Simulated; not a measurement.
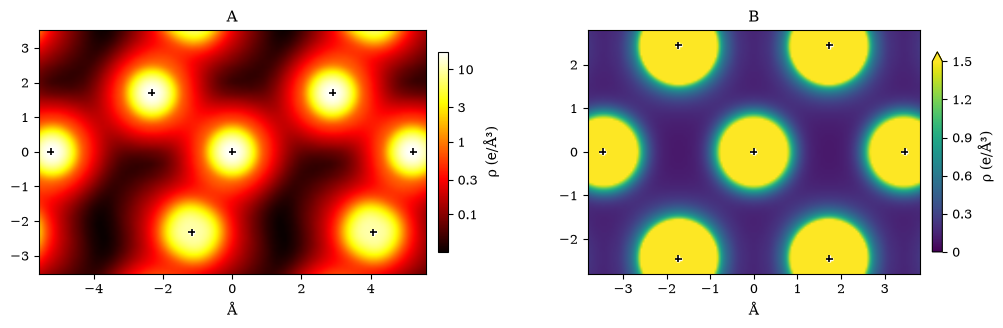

The valence electron density of 2 systems, each on a plane through atoms (crosses mark nuclei in the plane).

Theory: DFT LDA, scalar-relativistic, plane waves, PAW.

System 1: Te$_{2}$Ru, the (001) plane of the conventional cell. Space group Pnnm; computed without spin polarisation.

```
Te Ru
1.0
     5.23493    0.00000    0.00000
     0.00000    6.34709    0.00000
     0.00000    0.00000    3.99240
Te Ru
4 2
Direct
  0.22193 0.36574 0.00000
  0.77807 0.63426 0.00000
  0.72193 0.13426 0.50000
  0.27807 0.86574 0.50000
  0.00000 0.00000 0.00000
  0.50000 0.50000 0.50000
```

System 2: YHg, the (011̄) plane of the conventional cell. Space group Pm-3m; computed pressure about 15 GPa in this cell; computed without spin polarisation.

```
Y Hg
1.0
     3.46250    0.00000    0.00000
     0.00000    3.46250    0.00000
     0.00000    0.00000    3.46250
Y Hg
1 1
Direct
  0.50000 0.50000 0.50000
  0.00000 0.00000 0.00000
```

Q: Which map belongs to which system?

A: Panel A is system 1, Te$_{2}$Ru: the plane holds Te and Ru. Te–Ru (2.60 Å): the density is about 0.5 e/Å³ at the midpoint. Panel B is system 2, YHg: the plane holds Y and Hg. Y–Hg (3.00 Å): ρ is about 0.22 e/Å³ halfway.

Wall times: LDA cell relaxation (2 atoms), 11 s on one thread of Intel Xeon 6975P-C (Granite Rapids); LDA single point (6 atoms), 3.9 min on one thread of Arm Neoverse V2. This isn't a like-for-like benchmark. The hosts were shared with other jobs. The program was a development build.
